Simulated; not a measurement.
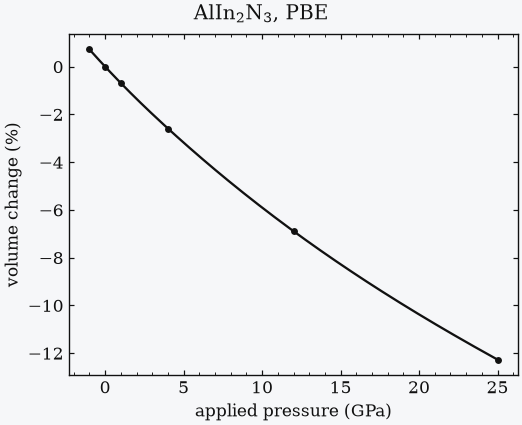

Computed with an electronic-structure code: volume, enthalpy and cell of a crystal along a series of hydrostatic pressures at zero temperature, keeping its symmetry; changes are against the given cell; the k mesh follows the cell and the gap; plane waves with PAW datasets, Γ-centred k mesh. Level: PBE, no spin polarisation.

- wave cutoff: 420 eV
- occupations: Gaussian
- k mesh at zero pressure: 6×6×6
- smearing width at zero pressure: 0.02 eV

Cell as given: a = 5.937 Å, b = 5.937 Å, c = 5.500 Å, α = 90.00°, β = 90.00°, γ = 59.85°; 12 atoms.

Volume change against applied pressure for AlIn₂N₃, space group Cmc2_1 (No. 36).

The volume change falls from 0.72 % at applied pressure −1 GPa to −12.27 % at 25 GPa.

Cost: 6 timed runs behind this (inputs of 12 atoms) took 35 s to 2.1 min of wall time each (median 97 s), on 2 threads of AMD EPYC 7R43 (Zen 3) or AMD EPYC 9R45 (Zen 5). The hosts were shared, so the times are rough. The program was a development build.
